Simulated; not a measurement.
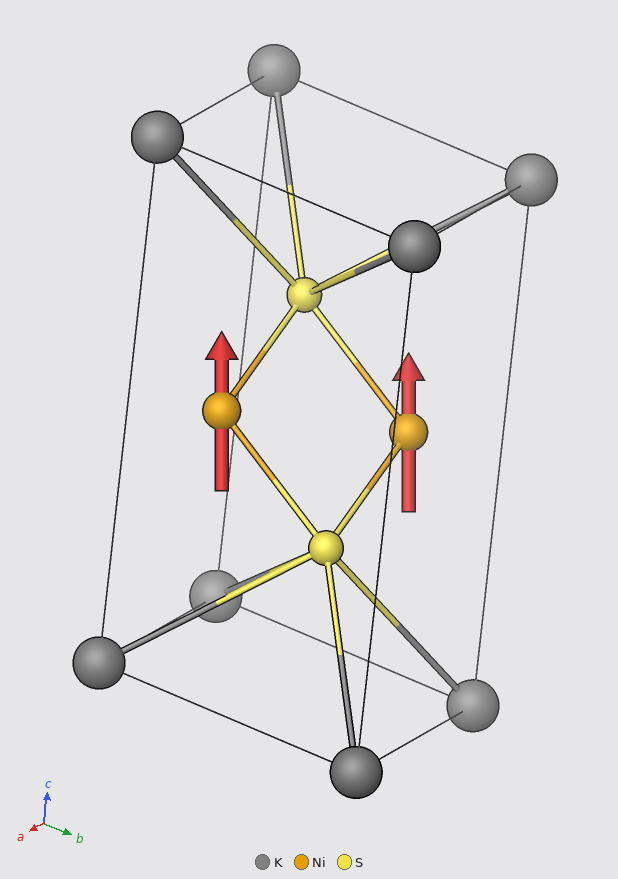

Drawn in the ball-and-stick manner and seen slightly off an axis. The parallelepiped is the cell (the run's own, in a reduced setting). Arrows are the site magnetic moments above 0.25 μB (those induced on non-metal atoms are left out); longer means larger, and red and blue are up and down (without spin-orbit coupling the axis itself is arbitrary).

This is the state reached for KNi$_{2}$S$_{2}$. Calculation details: DFT PBE, scalar-relativistic, plane waves, PAW; plane waves up to 420 eV, k-points about 0.23 Å⁻¹ apart, Gaussian smearing of 0.05 eV, collinear spins.

Characterise the magnetic order.

Ferromagnetic (within this cell). Site moments: 2 Ni +0.5 μB. The net spin moment of the whole cell is 1.3 μB, including what lies between the atoms and on sites without an arrow.

The structure comes from a structure based on an entry of the Crystallography Open Database. It was relaxed at fixed volume with the program, DFT PBE, scalar-relativistic, plane waves, PAW.

The PBE fixed-volume relaxation behind this (5 atoms in its input) needed 45 s of wall time on 4 threads of Arm Neoverse V2, with a peak memory of 0.77 GiB. The host was shared with other jobs. The program was a development build.
